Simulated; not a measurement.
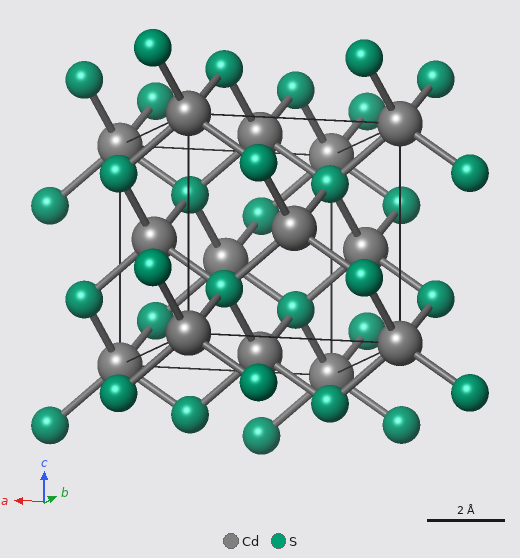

Reference structure: a symmetric starting cell of CdS. Style: ball-and-stick. Shown: the conventional cell (4 times the calculation's cell), from a free direction. Lengths and directions refer to the drawn axes.

Theory: DFT PBEsol, scalar-relativistic, plane waves, PAW. (plane-wave cutoff 420 eV; k-point mesh 8 × 8 × 8; occupations gaussian; smearing width 0.02 eV; no spin polarisation)

Change: All lengths are scaled by −2.8 % (volume −8.2 %), the atoms keeping their fractional coordinates. No relaxation follows. The starting cell wasn't computed here and needn't be at equilibrium, so the pressure needn't be due to the change alone.

Input file:
```yaml
crystal:
  lattice:
    - [0.0, 2.8282581, 2.8282581]
    - [2.8282581, 0.0, 2.8282581]
    - [2.8282581, 2.8282581, 0.0]
  atoms:
    - { symbol: Cd, position: [0.0, 0.0, 0.0] }
    - { symbol: S, position: [0.75, 0.75, 0.75] }
basis:
  ecutwfc: 420
kpoints:
  mp_grid: { grid: [8, 8, 8] }
hamiltonian:
  xc: pbesol
scf:
  occupations: { method: gaussian, width: 0.02 }
output:
  forces: true
  stress: true
  eigenvalues: true
```

Launched with:
```bash
dft run input.yaml --threads 1 --pin off --max-ram 1331MiB --backend cpu --events-out ev --progress --plain --runs-dir out
```

Question: What is the effect?

Answer: Near-neighbour distances before and after: Cd–S 2.520 → 2.449 Å. The space group stays F-43m (No. 216). The pressure is 6.6 GPa (not all of it need come from the change, since the unchanged cell can be under pressure at this level too). All forces vanish by symmetry.

Drawn alike, the variant:

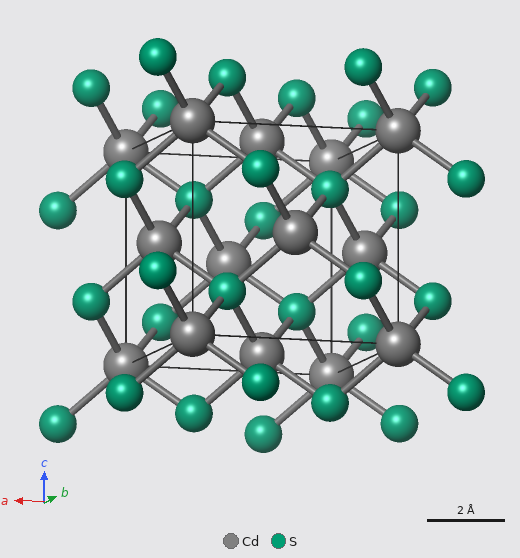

The PBEsol single point behind this (2 atoms in its input) took 4.3 s on one thread (processor not recorded). The program was a development build.
